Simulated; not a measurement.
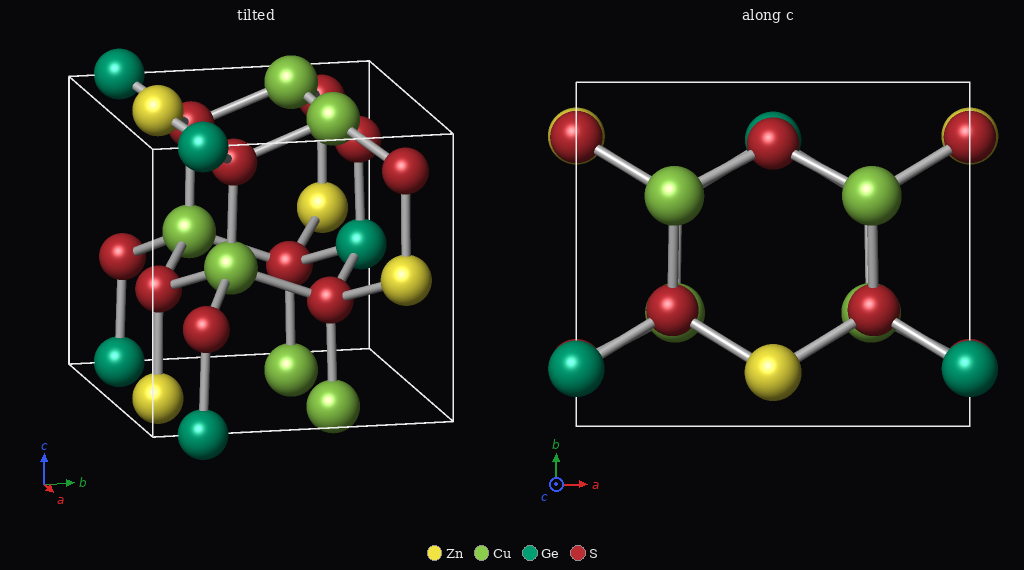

A ball-and-stick rendering, viewed slightly off an axis and along the c axis. The parallelepiped is the conventional unit cell.

The cell measures a = 7.41 Å, b = 6.48 Å, c = 6.17 Å, α = 90.00°, β = 90.00°, γ = 90.00°.

Sticks mark Cu–S up to 2.87 Å, Ge–S up to 2.84 Å, S–Zn up to 2.95 Å (cut-off distances).

Count the atoms and give the formula.

Answer. ZnCu$_{2}$GeS$_{4}$. The cell holds 2 Zn, 4 Cu, 2 Ge, 8 S, counting shared atoms by their share.

What is the Hermann-Mauguin symbol of the space group?

Answer. Pmn2_1 (No. 31).

To which atoms is each S bonded?

Answer. Two Cu, one Zn and one Ge in a tetrahedral arrangement (about 2.3 Å to Cu, 2.3 Å to Zn, 2.2 Å to Ge).

Describe the bonded network.

Answer. The bonds build a three-dimensional framework.

It goes back to a structure listed in the Materials Project. Earlier steps of the study may have refined or changed the cell and positions. It was the input of a calculation with the program.

Cost: the PBE0 single point behind this (16 atoms in its input) took 70 s of wall time on one NVIDIA H100 GPU, with 2 threads of AMD EPYC 7R13 (Zen 3). The host was shared, so the time is rough. The program was a development build.
